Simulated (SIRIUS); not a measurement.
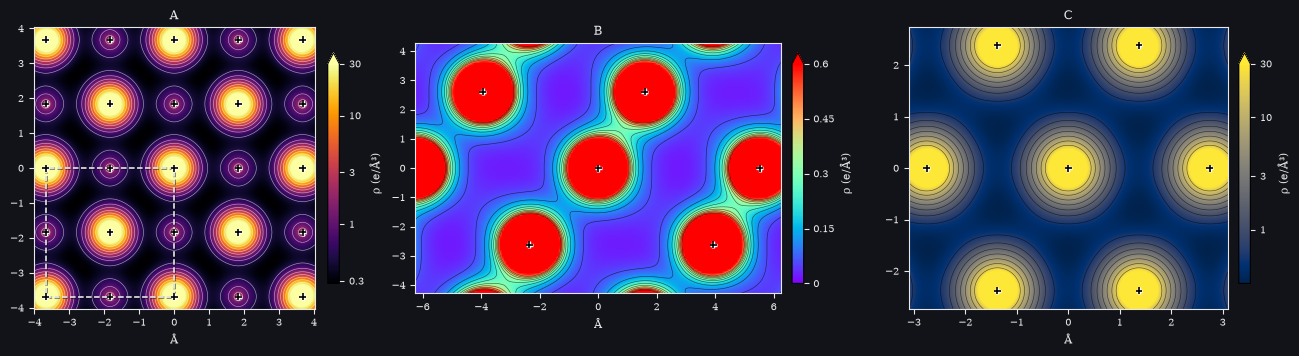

The total electron density of 3 systems, each on a plane through atoms (crosses mark nuclei in the plane).

The calculation used Kohn-Sham DFT of a periodic cell, PBE, all-electron FP-LAPW in SIRIUS.

System 1: NiH, the (001) plane of the conventional cell. Space group Fm-3m; a cell that goes back to a database of computed crystals (as listed there, or changed since), not necessarily the ambient phase; spin-polarised.

```
Ni H
1.0
     3.67734    0.00000    0.00000
     0.00000    3.67734    0.00000
     0.00000    0.00000    3.67734
Ni H
4 4
Direct
  0.00000 0.00000 0.00000
  0.50000 0.50000 0.00000
  0.50000 0.00000 0.50000
  0.00000 0.50000 0.50000
  0.50000 0.00000 0.00000
  0.00000 0.50000 0.00000
  0.00000 0.00000 0.50000
  0.50000 0.50000 0.50000
```

System 2: Os, the (111) plane of the conventional cell. Space group Fm-3m.

System 3: Bi, the (110) plane of the conventional cell. Space group R-3m.

**Match each panel to its system.**

Panel A is system 1, NiH: the plane holds Ni and H. Ni–H (1.84 Å): the density is about 0.57 e/Å³ at the midpoint. Panel B is system 3, Bi: the plane holds Bi. Bi–Bi (3.06 Å): the density is about 0.29 e/Å³ at the midpoint. Panel C is system 2, Os: the plane holds Os. Os–Os (2.75 Å): ρ is about 0.44 e/Å³ halfway.

Run times: 3 timed runs behind this (PBE single point) took 34 s to 1.9 min of wall time each, on one thread of Arm Neoverse V2. The hosts were shared with other jobs, which can slow a run.
